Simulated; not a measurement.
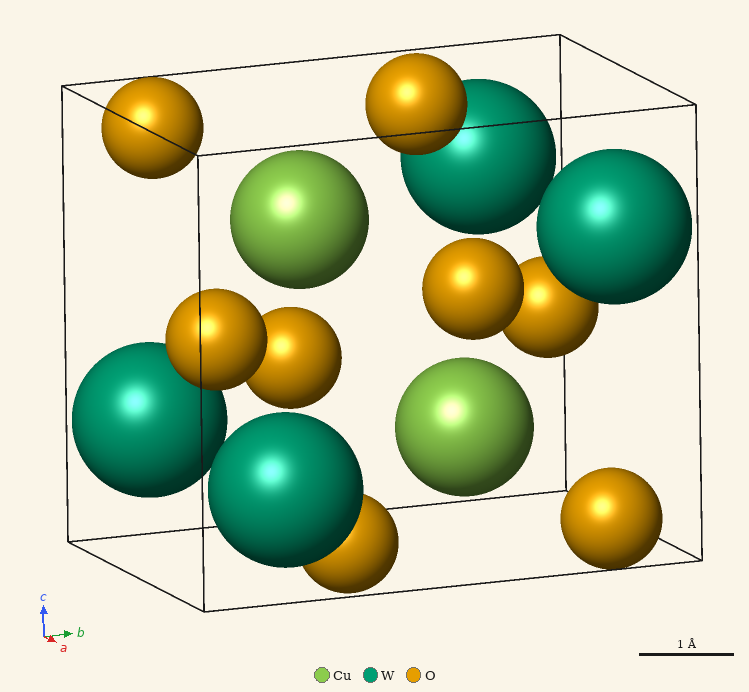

The image is a spheres-only drawing of a crystal, viewed slightly off an axis. Atoms at the boundary of the simulation cell (the box) are drawn once for each face, edge or corner they touch.

```xyz
12
Lattice="4.7616 0.0000 0.0000 -0.7412 5.8631 0.0000 -0.2161 0.1158 4.9328" Properties=species:S:1:pos:R:3 pbc="T T T"
Cu    1.8668    3.9039    1.2603
Cu    1.9375    2.0750    3.6725
W     4.4734    1.0421    1.2071
W    -0.6691    4.9368    3.7258
O     0.8861    2.2756    1.9805
O     2.9182    3.7032    2.9523
O     0.2654    5.3813    2.2025
O     3.5389    0.5976    2.7303
O     3.3036    2.1000    0.3675
O     0.5007    3.8789    4.5653
O     3.0691    5.1551    0.3596
O     0.7352    0.8238    4.5732
```

All computed values are from DFT, PAW plane waves, PBE. Settings: a basis cut at 420 eV, a 4×3×4 sampling of the Brillouin zone, Fermi-Dirac smearing of 0.035 eV, collinear spins.

How large are the site moments, and how do they order?

In the lowest state found: antiferromagnetic (within this cell). Site moments: 1 Cu +0.6 μB and 1 Cu −0.6 μB. The net spin moment of the whole cell is 0.0 μB.

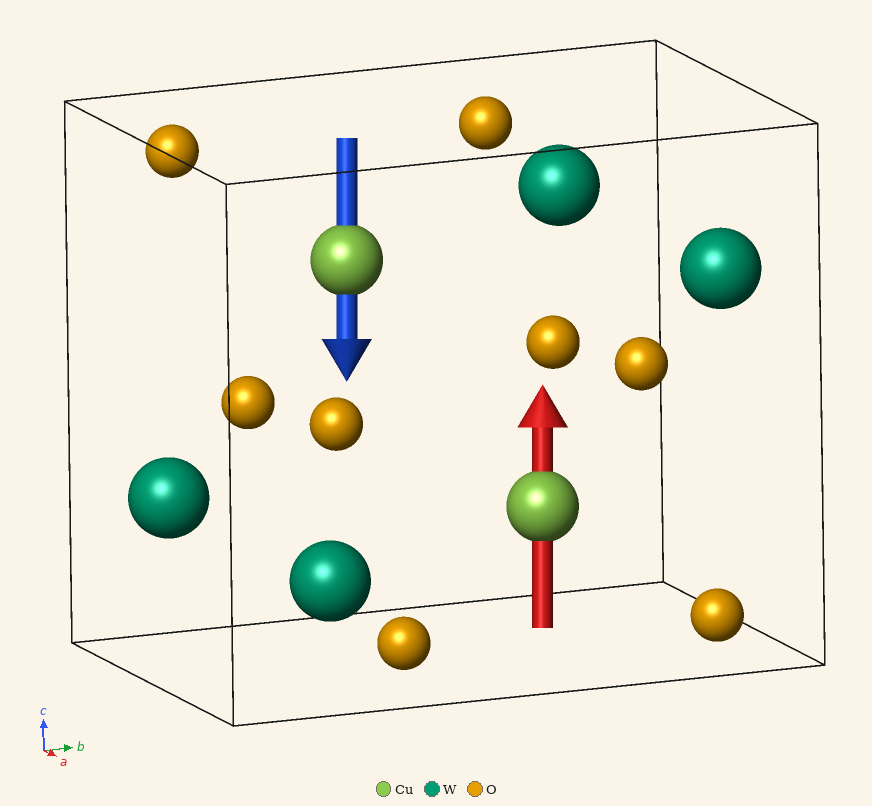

Arrows are the site magnetic moments above 0.25 μB (those induced on non-metal atoms are left out); longer means larger, and red and blue are up and down (without spin-orbit coupling the axis itself is arbitrary).

The picture shows a measured structure from the Crystallography Open Database, scaled to 103.4 % of the listed volume; the geometry isn't optimised. It went into a calculation with the program.

Cost: the run behind this (12 atoms in its input) took 38 s of wall time on 2 threads (processor not recorded). The program was a development build.
